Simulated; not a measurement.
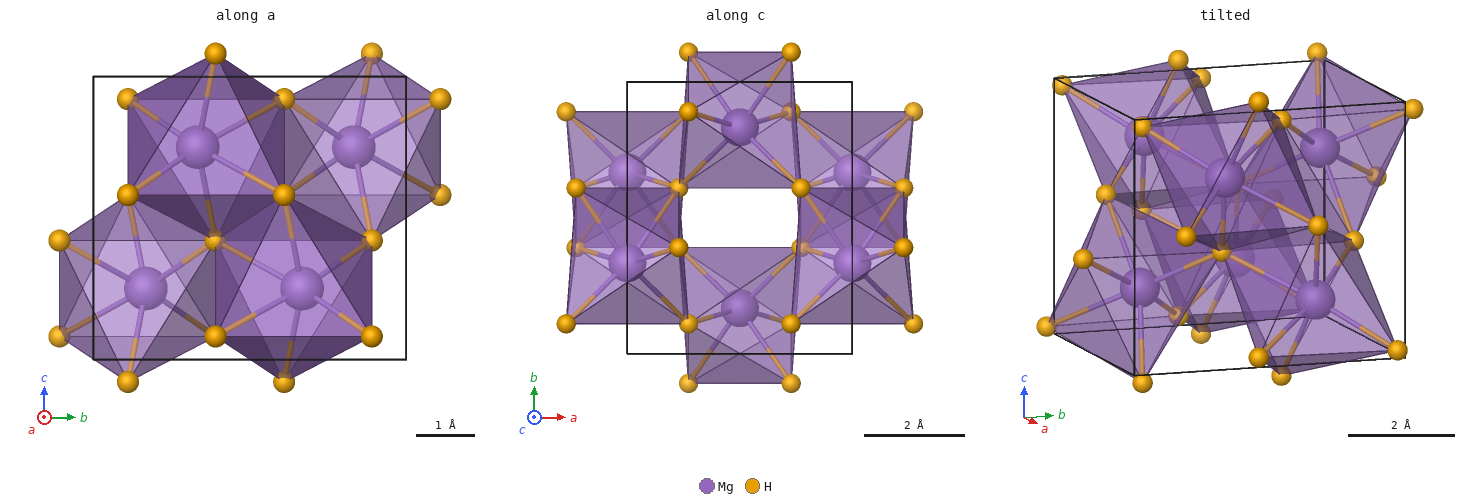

Polyhedral representation of a periodic structure, projected along the a axis, along the c axis and slightly off an axis. One conventional unit cell is framed, with atoms on its boundary repeated. A few atoms beyond the faces are included.

Sticks mark H–Mg up to 2.34 Å (cut-off distances).

The composition is MgH$_{2}$.

Q: What does the coordination shell of H look like?

A: Each H has three Mg at about 1.9 to 2.0 Å.

Q: What are the neighbours of Mg?

A: Six H in a distorted octahedral arrangement at about 1.9 to 2.0 Å.

Q: What kind of network do the bonds form?

A: The bonds build a three-dimensional framework.

Q: Name the polyhedra and say how they connect.

A: The polyhedra are MgH6 octahedra; they share corners and edges.

Origin of the cell: a structure listed in the Materials Project. It is drawn as it came out of a relaxation with DFT PBE, scalar-relativistic, plane waves, PAW.

Cost: the PBE cell relaxation behind this (12 atoms in its input) took 94 s of wall time on one thread of Arm Neoverse N1, with a peak memory of 0.43 GiB. The host was shared, and the program was a development build.
